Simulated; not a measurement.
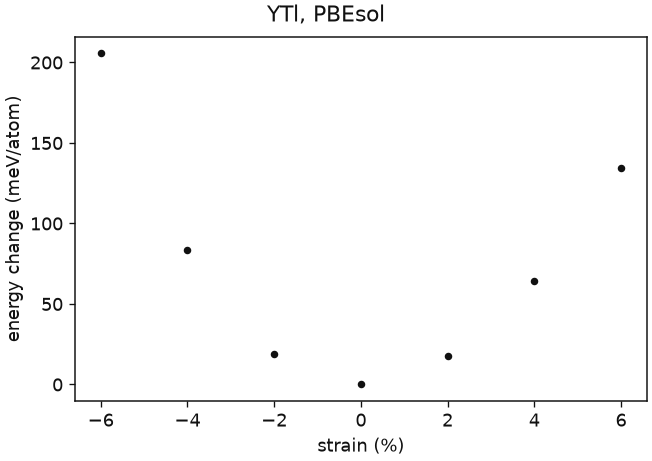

The picture above shows the energy change against strain for YTl, space group Pm-3m (No. 221).

Cell as given: a = 3.736 Å, b = 3.736 Å, c = 3.736 Å, α = 90.00°, β = 90.00°, γ = 90.00°; 2 atoms.

Method: energy, stress and cell of a relaxed crystal along a series of strains, atoms and what the cell freedom names relaxed within the symmetry; plane waves with PAW datasets, Γ-centred k mesh; energies extrapolated to zero smearing. Level: PBEsol, no spin polarisation.

wave cutoff 420 eV; k mesh 14×14×14; occupations Gaussian; smearing width 0.1 eV; strain kind isotropic; cell freedom cell held, all vectors scaled.

Tabulate the plotted points.

| strain (%) | energy change (meV/atom) |
| --- | --- |
| −6 | 206 |
| −4 | 84 |
| −2 | 19 |
| 0 | 0 |
| 2 | 18 |
| 4 | 64 |
| 6 | 134 |

Timing: 7 timed runs behind this (PBEsol single point; inputs of 2 atoms) needed 3 to 6.3 s of wall time each (median 4.2 s), on one thread of Arm Neoverse V1 or Arm Neoverse V2. The hosts were shared, so the times are rough. The program was a development build.
